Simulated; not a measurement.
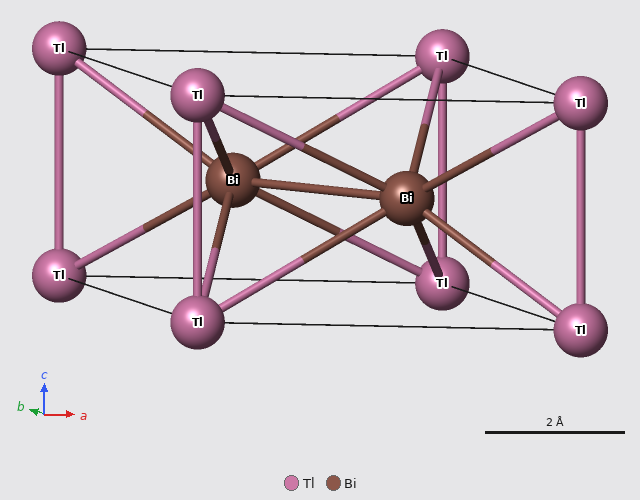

Phonons of crystalline TlBi2, at the zone centre. Style: ball-and-stick. Shown: the cell of the calculation, slightly off an axis.

All numbers below come from an electronic-structure code, DFT LDA, scalar-relativistic, plane waves, PAW.

The input:
```yaml
crystal:
  lattice:
    - [5.5872567706, 0.0, 0.0]
    - [-2.7936283853, 4.8387063008, 0.0]
    - [0.0, 0.0, 3.2961253004]
  atoms:
    - { symbol: Tl, position: [0.0, 0.0, 0.0] }
    - { symbol: Bi, position: [0.6666666667, 0.3333333333, 0.5] }
    - { symbol: Bi, position: [0.3333333333, 0.6666666667, 0.5] }
basis:
  ecutwfc: 420
kpoints:
  mp_grid: { grid: [12, 12, 12] }
hamiltonian:
  xc: lda
scf:
  occupations: { method: fermi_dirac, width: 0.15 }
output:
  eigenvalues: true
phonons:
  method: dfpt
  eigenvectors: true
```

Launched with:
```bash
dft run input.yaml --threads 1 --pin off --max-ram 3072MiB --backend cpu --events-out ev --progress --plain --runs-dir out
```

The frequencies depend somewhat on the k-mesh and the smearing.

List the optical modes.

Answer. The calculation's cell holds 3 atoms, so there are 6 optical modes, in 4 levels. The optical modes span B₁g + A₂u + E₁u + E₂g. No level is unstable.

| level | symmetry | frequency (cm⁻¹) | activity |
| --- | --- | --- | --- |
| 1 | B₁g | 27 | silent |
| 2 | A₂u | 31 | infrared-active |
| 3 | E₁u | 55 | infrared-active |
| 4 | E₂g | 80 | Raman-active |

In this calculation the crystal has no gap, so free carriers would screen its infrared response.

The modes drawn as arrows (one member of each degenerate set):

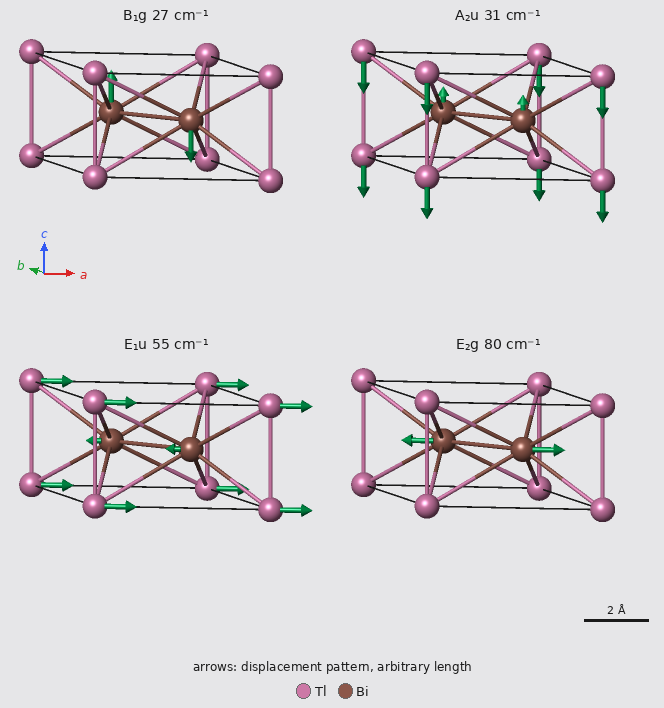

The LDA phonon run behind this took 5.8 min of wall time on one thread of Arm Neoverse V1, with a peak memory of 2.1 GiB. The host was shared, so the time is rough. The program was a development build.
